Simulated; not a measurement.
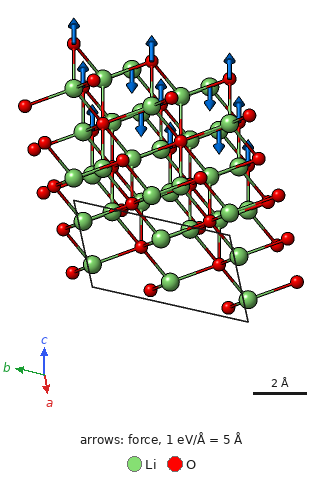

Starting geometry of a slab of composition Li2O (cut from the Fm-3m phase) with the computed forces as blue arrows. Style: ball-and-stick. Shown: the cell of the calculation, outlined in the plane, without the vacuum, from a free direction.

Case: clean slab, lower planes held. The slab is the (1 1 1) face of Li2O. 16 atoms are held fixed.

Computed with an electronic-structure code, DFT PBE, scalar-relativistic, plane waves, PAW. (plane-wave cutoff 420 eV; k-point mesh 3 × 3 × 1; occupations gaussian; smearing width 0.05 eV; no spin polarisation; dipole correction; atoms relaxed in a fixed cell; force threshold 0.03 eV/Å; at most 70 steps)

Q: Is this structure relaxed? If not, where do the atoms go?

A: It isn't relaxed: the largest force vector, on O atoms, is 0.24 eV/Å. The final displacements follow the starting forces only in part (cosine between the two patterns 0.81). The largest moves, 0.041 Å, are those of Li atoms. Largest moves by element: Li 0.041 Å, O 0.008 Å. The cell doesn't change. Near-neighbour distances that change, for instance: Li–Li 2.313 → 2.290 Å, Li–O 2.003 → 1.987 Å, Li–O 2.003 → 2.011 Å. The energy falls by 22.0 meV per cell of the calculation in 2 geometry steps. Largest force component left free by the constraints: 0.24 eV/Å at the start, 0.013 eV/Å at the end.

A run of the PBE relaxation behind this (36 atoms in its input) needed 22 s (wall time) on 4 threads of Arm Neoverse V2, with a peak memory of 1.4 GiB. The command was `dft run input.yaml --threads 4 --pin off --max-ram 10240MiB --backend cpu --events-out ev --progress --plain --runs-dir out`. The host was shared with other jobs. The program was a development build.
